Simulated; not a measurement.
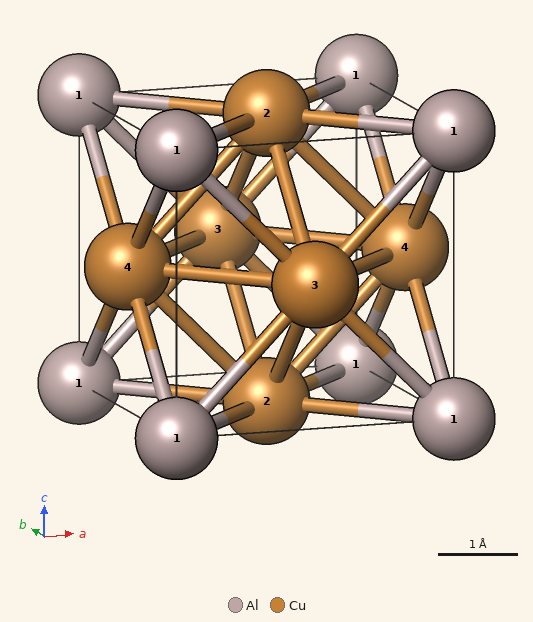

*The input geometry (ball-and-stick view of the cell of the calculation, seen slightly off an axis; atoms are numbered from 1 in the order of the input). An atom can appear more than once, as a periodic image.*

## Run report: AlCu3, single-point calculation

System: AlCu3 (Pm-3m, 4 atoms in the cell).
Method: DFT r2SCAN, scalar-relativistic, plane waves, PAW, no spin polarisation.

The structure derives from a Materials Project entry. It belongs to a series of runs on one base structure; here: volume × 1.10. Figures and captions count atoms from 1; the log counts them from 0 in places.

### Log
```
Engine: dft, x86_64-unknown-linux-gnu
Pseudopotentials: kind: paw
Pseudopotential: Al, paw, valence charge 3, recommended cutoff 500 eV (meta_gga), Al.paw
Pseudopotential: Cu, paw, valence charge 19, recommended cutoff 500 eV (meta_gga), Cu.paw
Functional definition: r2SCAN
  parameter k0 = 0.174
  parameter k1 = 0.065
  parameter a1 = 4.9479
  exchange = r2scan_x(k0 = k0, k1 = k1, a1 = a1)
  correlation = r2scan_c
Crystal: 4 atoms, lattice volume = 53.131 Å³
Basis set: ecut = 500 eV, 1357 PW (Γ), exchange–correlation on 120×120×120 points (64 copies of the dense FFT grid, shifted against one another)
Bands: 36, of which v1, the nominal top of the filled ones, is band 30 counted from 1 (29 counted from 0)
Symmetry: 48 space group operations
Space group: Pm-3m (ITA 221), of the structure as read, at distance tolerance 3.8e-5 Å
k-points: 84 of 1728
Non-local potential: Al, projectors of the file, l = 0: 2, l = 1: 2, l = 2: 1
Non-local potential: Cu, projectors of the file, l = 0: 3, l = 1: 2, l = 2: 3, l = 3: 1
PAW form: soft (Blöchl's): semilocal exchange-correlation on the pseudo side does not see the compensation charge
PAW frozen core: Al, regenerated for the run's functional (the file was generated under x = pbe(κ = 0.804, μ = 0.2195149727645171), c = pbe(β = 0.06672455060314922))
PAW frozen core: Cu, regenerated for the run's functional (the file was generated under x = pbe(κ = 0.804, μ = 0.2195149727645171), c = pbe(β = 0.06672455060314922))
PAW one-centre angular grid: Al, 302 points (default); XC on 160 Gauss nodes
PAW one-centre angular grid: Cu, 590 points (default); XC on 160 Gauss nodes
Initial density: superposition of atomic densities (neutral atoms: chi_scale 0, normalization atom), corrected by the library's trained network
Initial wavefunctions: pseudopotential atomic-orbital guess
Functional: x = r2scan, c = r2scan; τ floored in thin density (d = 2e-4 eV/Å³)
SCF iter   1: F=—  HF=-20434.772923 eV  |F-HF|=—  |Δ(HF+E_count)|=         —  Δρ=3.88e-2  dr2=4.97e-1  dr2_τ=6.60e-3  ethr=1.77e-3  ⟨swp⟩=5.3  Hψ=10547  notcnv=0  defer=30
preconditioner: auto → Kerker (q_TF=auto, 2.784 Å⁻¹)  [metal: Δε(μ)=0.080 eV  Ē_g=8.897 eV  σ=0.100 eV  W_gap=0.42  n_scr=18 (ndim 8)  ℏωp=30.6 eV  f_vac=0.000  D(μ)=0.47/eV (n_scr^D=0)]
SCF iter   2: F=—  HF=-20434.748956 eV  |F-HF|=—  |Δ(HF+E_count)|=   2.40e-2  Δρ=1.81e-2  dr2=7.59e-2  dr2_τ=4.01e-3  ethr=8.28e-4  ⟨swp⟩=2.1  Hψ=5472  notcnv=0  defer=115
SCF iter   3: F=—  HF=-20434.705009 eV  |F-HF|=—  |Δ(HF+E_count)|=   4.39e-2  Δρ=7.94e-3  dr2=3.04e-2  dr2_τ=1.23e-4  ethr=1.27e-4  ⟨swp⟩=2.0  Hψ=5368  notcnv=0  defer=115
SCF iter   4: F=—  HF=-20434.697292 eV  |F-HF|=—  |Δ(HF+E_count)|=   7.72e-3  Δρ=1.31e-3  dr2=1.16e-3  dr2_τ=1.64e-5  ethr=5.06e-5  ⟨swp⟩=1.2  Hψ=3727  notcnv=0  defer=113
SCF iter   5: F=—  HF=-20434.697878 eV  |F-HF|=—  |Δ(HF+E_count)|=   5.86e-4  Δρ=5.63e-4  dr2=3.07e-4  dr2_τ=2.37e-6  ethr=1.93e-6  ⟨swp⟩=2.0  Hψ=4489  notcnv=0  defer=113
SCF iter   6: F=—  HF=-20434.697817 eV  |F-HF|=—  |Δ(HF+E_count)|=   6.09e-5  Δρ=2.88e-4  dr2=4.32e-5  dr2_τ=1.45e-7  ethr=5.12e-7  ⟨swp⟩=2.1  Hψ=4330  notcnv=0  defer=113
SCF iter   7: F=—  HF=-20434.697808 eV  |F-HF|=—  |Δ(HF+E_count)|=   9.16e-6  Δρ=5.16e-5  dr2=9.02e-7  dr2_τ=7.58e-9  ethr=7.20e-8  ⟨swp⟩=2.0  Hψ=4130  notcnv=0  defer=113
SCF iter   8: F=-20434.697808 eV  HF=-20434.697808 eV  |F-HF|=1.49e-8  |Δ(HF+E_count)|=   1.80e-7  Δρ=8.63e-6  dr2=4.13e-8  dr2_τ=2.43e-10  ethr=1.67e-10  ⟨swp⟩=12.1  Hψ=20774  notcnv=0
SCF 1 converged in 8 iterations: F = -20434.697808 eV  dr2 = 4.13e-8
  greatest PAW one-centre occupation: 1.000 electrons in one spin orbital (limit 2), on the Cu atom at site 3 (counted from 0), in its partial waves of l = 0
SCF converged after 8 iterations
Free energy (F): -20434.697808 eV
Harris-Foulkes:  -20434.697808 eV  (|F-HF|=1.49e-8)
Internal energy: -20434.693762 eV  (E = F + TS)
E sigma→0 (E₀):  -20434.695785 eV
Entropy (-TS):   -0.004046 eV (-1.011 meV/atom)
Fermi energy:    13.451715 eV
--- Per-component energies (eV) ---
  E_band       = -1323.944479
  E_kinetic    = 919.188036
  E_local      = -14457.301379  (includes V_loc(G=0)·N_el)
  E_nonlocal   = 1194.149132
  E_hartree    = 6436.047949
  E_xc         = -286.746166
  E_vxc        = -403.827945  (∫ρ·V_xc dr)
  E_paw        = -5507.270102  (= ΣΔE_a)
  E_vpaw       = -1476.714455  (= ΣTr[D̂ρ^β])
  E_aug_tail   = 0.000431  (compensation charges beyond the density's cutoff)
  E_vtau       = 28.445489  (kinetic-family band-sum trace: ∫τ·v_τ [+ j·A + Jᵃ·Aᵃ] dr)
  E_ewald      = -8731.798229
  E_core_change = -0.963432  (= ΣΔE_core)
  E_smearing   = -0.004046  (= −TS)
  E_closure    = 0.000000  (closes the sum)
  Σ components = -20434.697808   (vs F -20434.697808, Δ=0.00e0)
--- Forces (eV/Å), atoms counted from 1 ---
  atom   1  Al    -0.00000000     0.00000000     0.00000000
  atom   2  Cu    -0.00000000     0.00000000     0.00000000
  atom   3  Cu    -0.00000000    -0.00000000    -0.00000000
  atom   4  Cu     0.00000000     0.00000000     0.00000000
  max |Σ_I F_I| component: 7.49e-29 eV/Å
--- Stress (GPa, compression-positive) ---
      -11.483487       0.000000       0.000000
        0.000000     -11.483487       0.000000
        0.000000       0.000000     -11.483487
  P = ⅓ Tr σ = -11.4835 GPa (-114.835 kbar)
--- Band table (eV; the first three rows and the last of 84) ---
  k-point 0: bands = ["-103.2674", "-103.2596", "-103.2596", "-59.1216", "-59.1216", "-59.1216", "-59.1103", "-59.1103", "-59.1103", "-59.0073", "-59.0073", "-59.0073", "3.0238", "8.4767", "8.9874", "8.9874", "9.2659", "9.2659", "9.2659", "10.5147", "10.5147", "10.5147", "11.0400", "11.0400", "11.2374", "11.4838", "11.4838", "11.4838", "13.2641", "13.2641", "13.2641", "17.6830", "17.6830", "18.2869", "23.9594", "23.9594"]
  k-point 1: bands = ["-103.2673", "-103.2598", "-103.2596", "-59.1213", "-59.1213", "-59.1213", "-59.1104", "-59.1104", "-59.1103", "-59.0076", "-59.0074", "-59.0074", "3.1028", "8.4952", "8.9497", "9.0270", "9.2750", "9.2750", "9.2803", "10.4914", "10.4914", "10.5003", "11.0127", "11.0407", "11.2178", "11.3878", "11.3878", "11.4838", "12.7939", "13.4515", "13.4515", "17.7044", "17.9781", "18.6788", "23.4593", "23.4593"]
  k-point 2: bands = ["-103.2669", "-103.2601", "-103.2596", "-59.1205", "-59.1205", "-59.1204", "-59.1107", "-59.1107", "-59.1103", "-59.0085", "-59.0078", "-59.0078", "3.3384", "8.5006", "8.8453", "9.1407", "9.3011", "9.3011", "9.3218", "10.4270", "10.4270", "10.4591", "10.9267", "11.0405", "11.1613", "11.1841", "11.1841", "11.4840", "11.8951", "13.9281", "13.9281", "17.7693", "18.1817", "20.0498", "22.1946", "22.1946"]
  k-point 83: bands = ["-103.2622", "-103.2622", "-103.2622", "-59.1334", "-59.1334", "-59.1334", "-59.0940", "-59.0940", "-59.0940", "-59.0513", "-58.9931", "-58.9931", "7.3287", "8.7290", "8.7290", "8.7290", "10.0678", "10.0678", "10.0678", "10.5727", "10.5727", "10.5727", "10.6216", "10.6216", "10.6216", "10.7014", "10.7014", "11.3207", "11.3207", "11.3207", "12.2942", "14.5618", "15.1134", "15.1134", "15.1134", "30.1599"]
```

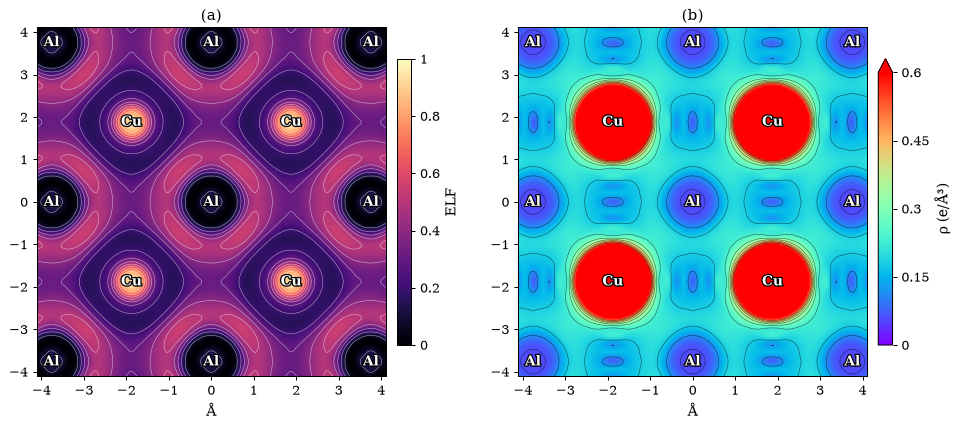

*(a) electron localisation function; (b) valence pseudo-density on the (100) plane of the conventional cell.*

Al–Cu (2.66 Å): ρ at the midpoint is about 0.23 e/Å³; the ELF is about 0.40 at the midpoint, as expected for nearly free electrons, as in a simple metal. Away from the nuclei the density in this plane falls to 0.07 e/Å³ at its lowest. The strong features right at Cu lie inside the PAW spheres (semicore, d or f shells) and say nothing about bonding. The fields are those of the smooth PAW valence density.

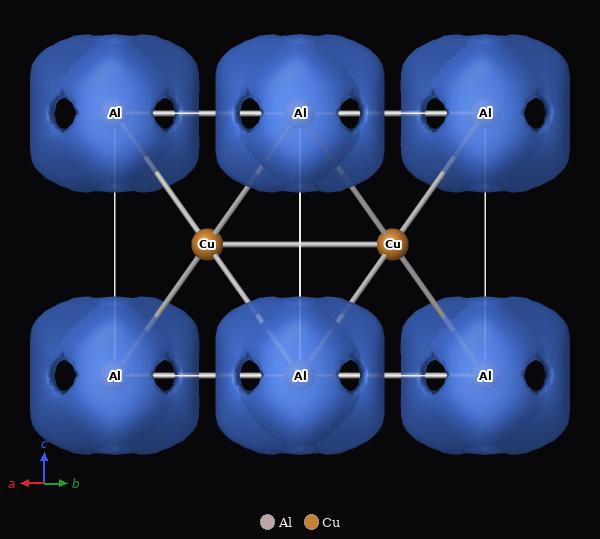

*Isosurface of the ELF at 0.5 (blue), seen along [110]. Core shells and regions of very low density are left out. Sticks mark near contacts. The outline is the cell set on symmetry axes.*

Values along some short contacts: Al–Cu (2.66 Å): the ELF is about 0.40 at the midpoint, which marks nearly free electrons, as in a simple metal. Cu–Cu (2.66 Å): the ELF is about 0.25 at the midpoint (no localised pair between them).

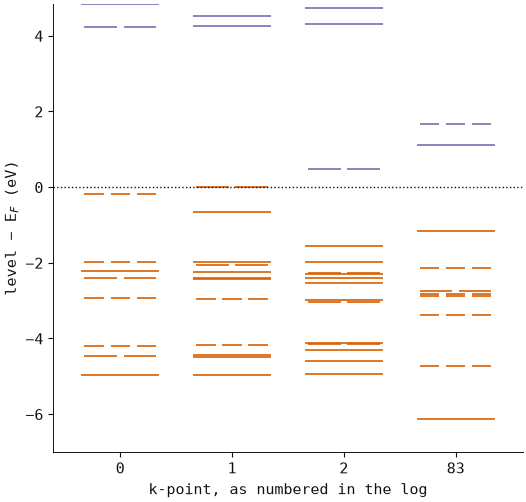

*Kohn–Sham levels near the Fermi level (dotted) at the few k-points that the log prints; levels within 0.02 eV of each other stand side by side.*

The system is metallic on the full mesh.

This output came from the following input.

### The input
```yaml
crystal:
  lattice:
    - [3.7593745829, 0.0, 0.0]
    - [0.0, 3.7593745829, 0.0]
    - [0.0, 0.0, 3.7593745829]
  atoms:
    - { symbol: Al, position: [0.0, 0.0, 0.0] }
    - { symbol: Cu, position: [0.5, 0.5, 0.0] }
    - { symbol: Cu, position: [0.5, 0.0, 0.5] }
    - { symbol: Cu, position: [0.0, 0.5, 0.5] }
basis:
  ecutwfc: 500
kpoints:
  mp_grid: { grid: [12, 12, 12] }
hamiltonian:
  xc: r2scan
scf:
  occupations: { method: gaussian, width: 0.1 }
output:
  forces: true
  stress: true
  eigenvalues: true
  write_density: true
  write_potential: true
  elf: true
  volumetric_format: npy
```

Launched with:
```bash
dft run input.yaml --threads 1 --pin off --max-ram 2560MiB --backend cpu --events-out ev --progress --plain --runs-dir out
```

### Results in brief

```json
{"quantity": "outcome", "value": "converged"}
{"quantity": "space group (tolerance 0.01 Å)", "value": "Pm-3m (221)"}
{"quantity": "electrons treated", "value": "60"}
{"quantity": "free energy", "value": "−20434.6978 eV"}
{"quantity": "Fermi energy", "value": "13.452 eV"}
{"quantity": "gap on the k-point mesh", "value": "none (metallic)"}
{"quantity": "pressure", "value": "−11.48 GPa"}
{"quantity": "largest force (length of the vector)", "value": "under 0.001 eV/Å"}
{"quantity": "hardware", "value": "1 thread of Intel Xeon @ 2.50GHz (Skylake/Cascade Lake), 189 GiB of memory available, shared host"}
{"quantity": "wall time", "value": "38 s"}
{"quantity": "peak memory", "value": "0.55 GiB"}
```

### Remarks

The cell is under a tension of 11.5 GPa at this level, so it is not at its volume of zero pressure.
